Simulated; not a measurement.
System: Ta₂N, space group P-3m1 (No. 164).

Structure:
```
Ta N
1.0
     3.07862    0.00000    0.00000
    -1.53931    2.66616    0.00000
     0.00000    0.00000    4.82326
Ta N
2 1
Direct
  0.66667 0.33333 0.74626
  0.33333 0.66667 0.25374
  0.00000 0.00000 0.00000
```

One of the inputs:
```
crystal:
  lattice:
    - [3.0862151935, 0.0, 0.0]
    - [-1.5431075967, 2.6727407591, 0.0]
    - [0.0, 0.0, 4.8104329986]
  atoms:
    - { symbol: Ta, position: [0.6666666667, 0.3333333333, 0.748155773] }
    - { symbol: Ta, position: [0.3333333333, 0.6666666667, 0.251844227] }
    - { symbol: "N", position: [0.0, 0.0, 0.0] }
basis:
  ecutwfc: 420
kpoints:
  mp_grid: { grid: [18, 18, 10] }
hamiltonian:
  xc: pbesol
scf:
  occupations: { method: gaussian, width: 0.1 }
output:
  forces: true
  stress: true
  eigenvalues: true
  write_density: true
  write_potential: true
  elf: true
  volumetric_format: npy
relax:
  adjacent_minimum: "off"
  f_tol: 0.005
  max_steps: 80
  cell: { stress_tol: 0.05 }
```

Run as:
```bash
dft run input.yaml --threads 1 --pin off --max-ram 2560MiB --backend cpu --events-out ev --progress --plain --runs-dir out
```

Calculation: third-order Birch-Murnaghan fit to density functional energies at scaled volumes of the given relaxed cell, shape and atoms relaxed at each volume (as far as symmetry leaves them free); energies count from the fitted minimum; plane waves with PAW datasets, Γ-centred k mesh. Level: PBEsol, no spin polarisation.

- wave cutoff: 420 eV
- k mesh: 18×18×10
- occupations: Gaussian
- smearing width: 0.1 eV

Describe the result: the energy above the minimum against volume. The volume takes the values 12.405, 12.801, 13.197, 13.592, 13.988 Å³/atom.

A third-order Birch–Murnaghan fit gives V0 = 13.20 Å³/atom, B0 = 284 GPa and B′ = 4.7. The energy above the minimum is 47.3 meV/atom at volume 12.405 Å³/atom and 37.7 meV/atom at 13.988 Å³/atom; the lowest computed point is at volume 13.197 Å³/atom (0.0 meV/atom). The solid is metallic at every point.

| volume (Å³/atom) | energy above the minimum (meV/atom) |
| --- | --- |
| 12.405 | 47.3 |
| 12.801 | 11.1 |
| 13.197 | 0.0 |
| 13.592 | 10.0 |
| 13.988 | 37.7 |

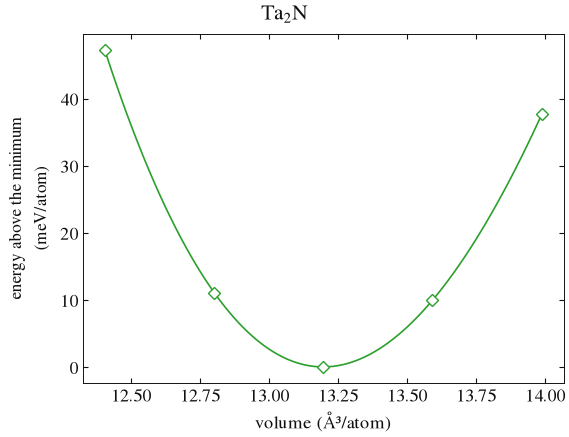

Keep in mind: no spin polarisation, a magnetic state may lie lower.

Wall time of the runs with 3 atoms in the input, where recorded: PBEsol fixed-volume relaxation (4 runs), 1.7 to 2.4 min each; PBEsol cell relaxation, 3.2 min. They ran on one thread of Intel Xeon at 2.5 GHz (Skylake/Cascade Lake). Each time covers all that its run computed. The hosts were shared, and the program was a development build.
